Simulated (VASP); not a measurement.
## BiTe: 7 runs along one coordinate

System: BiTe (2 atoms in the cell).
Method: Kohn-Sham DFT of a periodic cell, PBE, VASP PAW PBE potentials, recommended, no spin polarisation (VASP 6.6.1).

The 7 runs differ only in the geometry, by an even scaling of the cell at fixed fractional positions. The structure derives from an entry of the Crystallography Open Database.

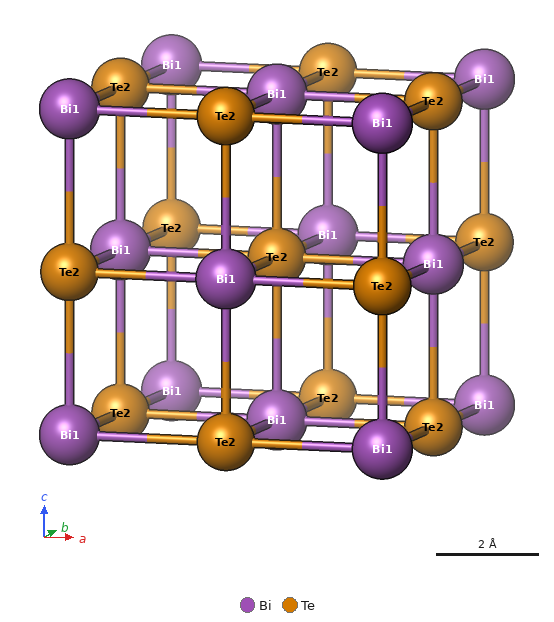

Figure 1. The structure of run 4 (ball-and-stick view of the cell 4 times as large as that of the calculation, set on its symmetry axes, seen slightly off an axis; atoms are numbered from 1 in the order of the input).

**INCAR of run 4**
```
  PREC = Accurate
  ENCUT = 520
  EDIFF = 1E-7
  ISMEAR = -1
  SIGMA = 0.05
  LREAL = F
  LASPH = T
  NELM = 100
  ALGO = Normal
  ISIF = 2
  LWAVE = F
  LCHARG = T
  GGA = PE
  LELF = T
  LVHAR = T
  NBANDS = 18
```

**KPOINTS of run 4**
```
regular mesh
0
Gamma
  7 7 7
```

**POSCAR of run 4**
```
BiTe
1.0
    0.0000000000      3.2350000000      3.2350000000
    3.2350000000      0.0000000000      3.2350000000
    3.2350000000      3.2350000000      0.0000000000
Bi Te
1 1
Direct
    0.0000000000      0.0000000000      0.0000000000
    0.5000000000      0.5000000000      0.5000000000
```

Command:
```bash
cat potpaw_PBE.64/Bi_d/POTCAR potpaw_PBE.64/Te/POTCAR > POTCAR
mpirun -np 1 vasp_std > vasp.out
```

Run 2 has the same physical settings and fractional positions; its lattice vectors (Å) are:
```
   0.000000    3.191278    3.191278
   3.191278    0.000000    3.191278
   3.191278    3.191278    0.000000
```

**Results, with one run withheld**

| run | volume per atom (Å³) | free energy per atom, from the lowest run given (meV) | pressure (GPa) |
| --- | --- | --- | --- |
| 1 | 31.824 | 34.75 | 4.45 |
| 2 | 32.501 | ? | ? |
| 3 | 33.178 | 7.81 | 1.94 |
| 4 | 33.855 | 1.76 | 0.87 |
| 5 | 34.532 | 0.00 | −0.10 |
| 6 | 35.209 | 2.06 | −0.96 |
| 7 | 35.886 | 7.56 | −1.73 |

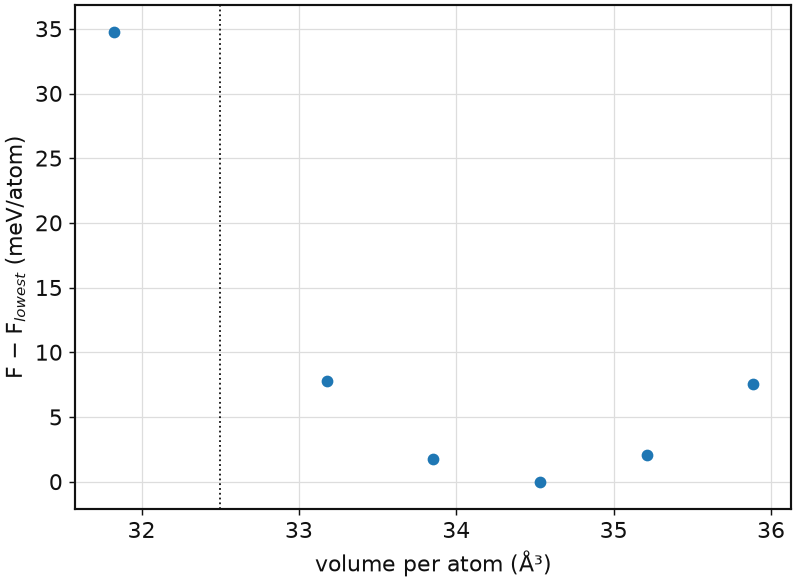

Figure 2. Free energy per atom of the runs given; the dotted line marks run 2.

Fit the runs given and predict run 2.

A cubic polynomial in V^(−2/3) (the Birch–Murnaghan form), fitted to the 6 runs given, misses them by at most 0.01 meV per atom. With x = V^(−2/3) − 0.09521 Å⁻², it reads F = 0.88135 + 2126.5 x + 1.2723e+06 x² + 3.6717e+06 x³ (meV per atom). At run 2 it gives 18.62 meV per atom, and the run itself gives 18.63. The slope of the fit gives a pressure −dF/dV of 3.17 GPa there, and the run prints 3.13 GPa. The fit has its minimum at 34.494 Å³ per atom, where V d²F/dV² gives 46.4 GPa: the bulk modulus at this level, since symmetry fixes the shape and the positions.

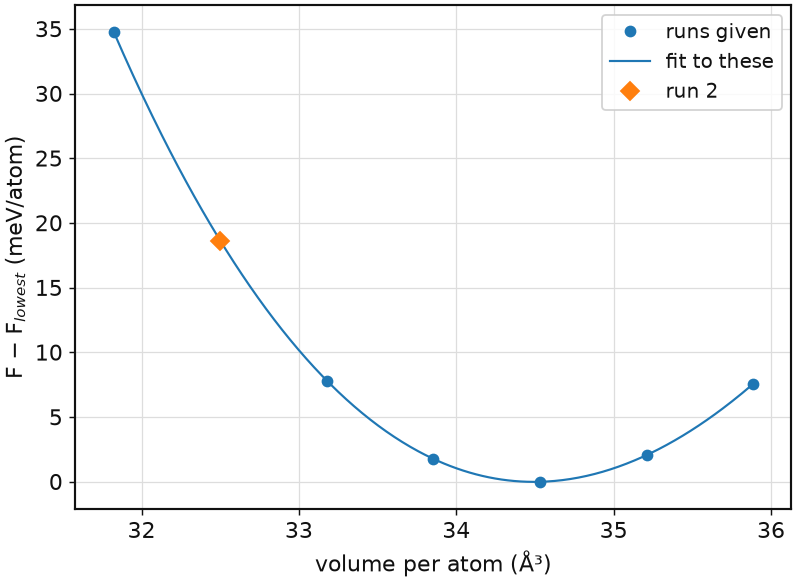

Figure 3. The fit and the withheld run.

**OSZICAR and lines of OUTCAR (run 2)**
```
N       E                     dE             d eps       ncg     rms          rms(c)
DAV:   1     0.162095212458E+03    0.16210E+03   -0.97890E+03   720   0.113E+03
DAV:   2     0.486154903337E+01   -0.15723E+03   -0.15351E+03   814   0.316E+02
DAV:   3    -0.679384603980E+01   -0.11655E+02   -0.11492E+02   908   0.887E+01
DAV:   4    -0.713041612846E+01   -0.33657E+00   -0.33629E+00   902   0.155E+01
DAV:   5    -0.714320548345E+01   -0.12789E-01   -0.12789E-01   992   0.289E+00    0.676E+00
DAV:   6    -0.712015962688E+01    0.23046E-01   -0.76593E-02  1010   0.174E+00    0.415E+00
DAV:   7    -0.712408423133E+01   -0.39246E-02   -0.25500E-02   814   0.822E-01    0.477E-01
DAV:   8    -0.712375512989E+01    0.32910E-03   -0.43175E-03   912   0.442E-01    0.130E-01
DAV:   9    -0.712388257687E+01   -0.12745E-03   -0.38975E-04   820   0.114E-01    0.409E-02
DAV:  10    -0.712388495106E+01   -0.23742E-05   -0.11227E-05  1058   0.197E-02    0.289E-02
DAV:  11    -0.712388495487E+01   -0.38076E-08   -0.60144E-06   786   0.142E-02    0.166E-02
DAV:  12    -0.712388533506E+01   -0.38020E-06   -0.26268E-07   702   0.479E-03    0.642E-03
DAV:  13    -0.712388559005E+01   -0.25499E-06   -0.60181E-08   634   0.220E-03    0.354E-03
DAV:  14    -0.712388569352E+01   -0.10347E-06   -0.45032E-09   412   0.484E-04    0.948E-04
DAV:  15    -0.712388568408E+01    0.94424E-08   -0.32320E-09   402   0.300E-04
   1 F= -.71238857E+01 E0= -.71131482E+01  d E =-.214750E-01
[... from OUTCAR:]
  free energy    TOTEN  =        -7.12388568 eV
  energy without entropy =       -7.10241070  energy(sigma->0) =       -7.11314819
 E-fermi :   7.2080     XC(G=0):  -9.6149     alpha+bet :-11.5247
  free  energy   TOTEN  =        -7.1238856841 eV
  energy  without entropy=       -7.1024106952  energy(sigma->0) =       -7.11314819
```

Notes: Spin–orbit coupling is left out, which matters for Bi.

Wall times with 2 atoms in the input: PBE single point, 14 s; PBE equation of state (6 runs), 25 to 29 s each. They ran on one MPI rank of Intel Xeon Platinum 8559C (Emerald Rapids). Each time covers all that its run computed. The hosts were shared, so the times are rough.
